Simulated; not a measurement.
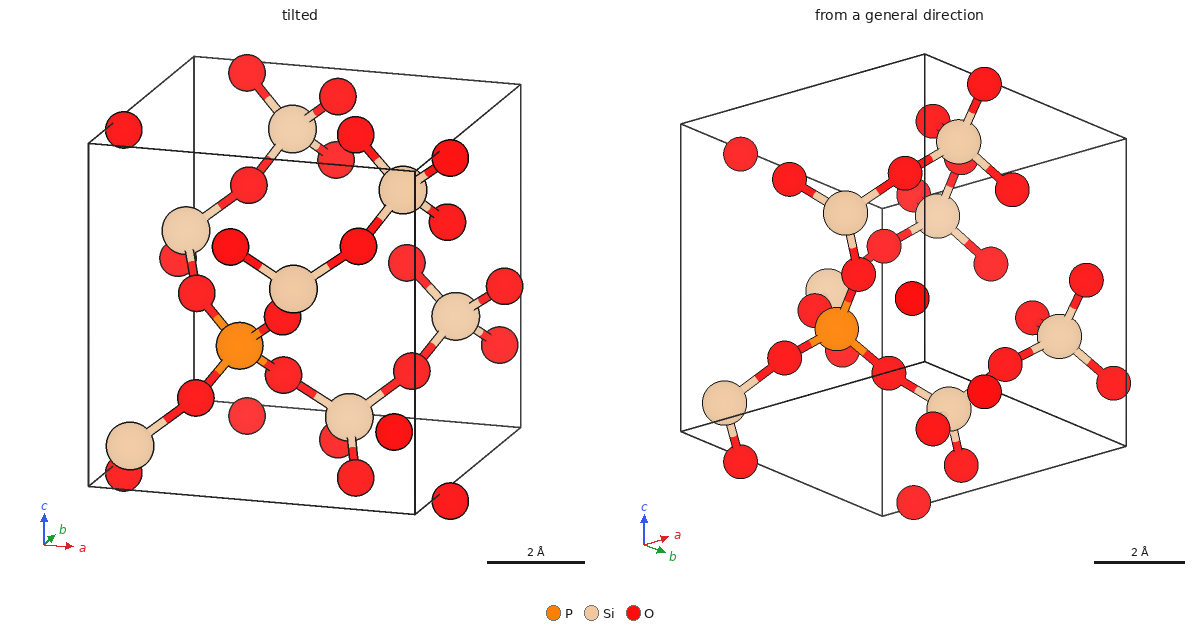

Shown here is a ball-and-stick view of the crystal, taken slightly off an axis and from a general direction. Atoms at the boundary of the supercell (the box) are drawn once for each face, edge or corner they touch. The host is SiO$_{2}$, in a cell of 24 sites, and the cell carries a charge of +1.

> Where does the cell differ from the host, and how?

Phosphorus on a silicon site (a substitutional impurity). It is bonded to four O in a tetrahedral arrangement at about 1.5 Å.

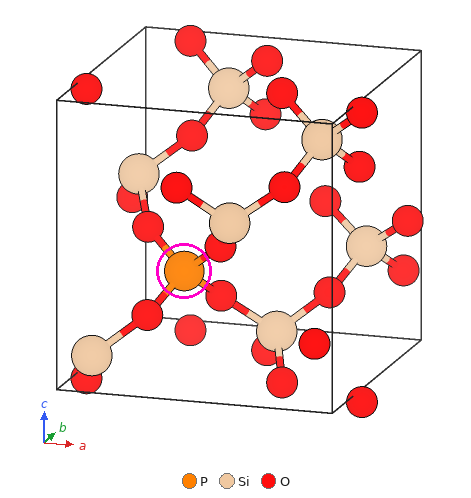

The same cell with a ring at the defect's site.

The atoms were relaxed in the host's cell with DFT PBE, scalar-relativistic, plane waves, PAW.

Timing: a run of the PBE relaxation behind this (24 atoms in its input) took 6.3 s on 8 threads of Arm Neoverse V2, with a peak memory of 0.52 GiB. The machine was shared, and the program was a development build.
